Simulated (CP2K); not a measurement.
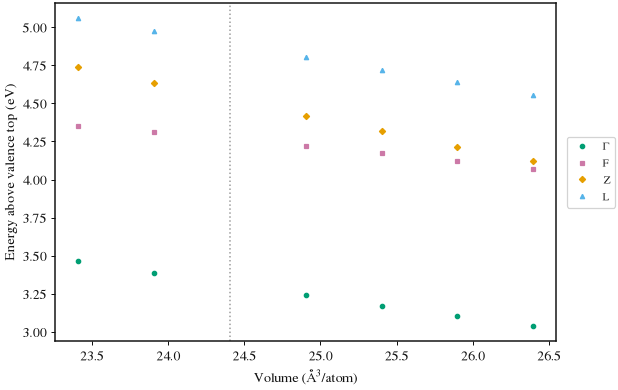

Lowest conduction level at each named k point, counted from the valence-band top at F. In reduced coordinates of the cell that was run, F is (0.5, 0.5, 0), Z is (0.5, 0.5, 0.5) and L is (0.5, 0, 0). One run is left out (dotted line).

System: CdCl$_{2}$, space group R-3m, 3 atoms in the primitive cell. The cell is scaled at fixed shape and fractional positions. At 24.90 Å³/atom, a = 3.850 Å, c = 17.460 Å (hexagonal axes). Level of theory: PBEsol, POTENTIAL_UZH Cd GTH-PBE-q12, Cl GTH-PBE-q7; TZVP-MOLOPT-PBE-GTH basis, no spin polarisation, no spin-orbit coupling, 8×8×8 k mesh, Fermi-Dirac smearing of 0.05 eV; code CP2K 2026.2.

```
       volume  Γ (eV)  F (eV)  Z (eV)  L (eV)
23.41 Å³/atom    3.46    4.35    4.74    5.06
23.91 Å³/atom    3.39    4.31    4.63    4.97
24.90 Å³/atom    3.24    4.22    4.42    4.81
25.40 Å³/atom    3.17    4.17    4.32    4.72
25.90 Å³/atom    3.10    4.12    4.22    4.64
26.40 Å³/atom    3.04    4.07    4.12    4.55
```

### Estimate the values at 24.41 Å³/atom.

Fits through the other points against the logarithm of the volume give 3.31 eV at Γ, 4.26 eV at F, 4.52 eV at Z and 4.89 eV at L (straight lines). The run itself gives 3.31, 4.27, 4.52 and 4.89 eV, within 0.01 eV of the estimates.

The potentials were made for another functional. The cell's inner coordinates are idealised or old. The basis of atomic orbitals isn't converged, which shifts gaps and empty levels. LDA, GGA and most meta-GGA functionals understate gaps.

Timing: 7 timed runs behind this (PBEsol single point; inputs of 3 atoms) took 38 to 48 s of wall time each (median 40 s), on one thread of Arm Neoverse V1. Launch command of the longest: `OMP_NUM_THREADS=1 cp2k.psmp -i cdcl2_scf.inp -o cdcl2_scf.out`. The hosts were shared with other jobs.
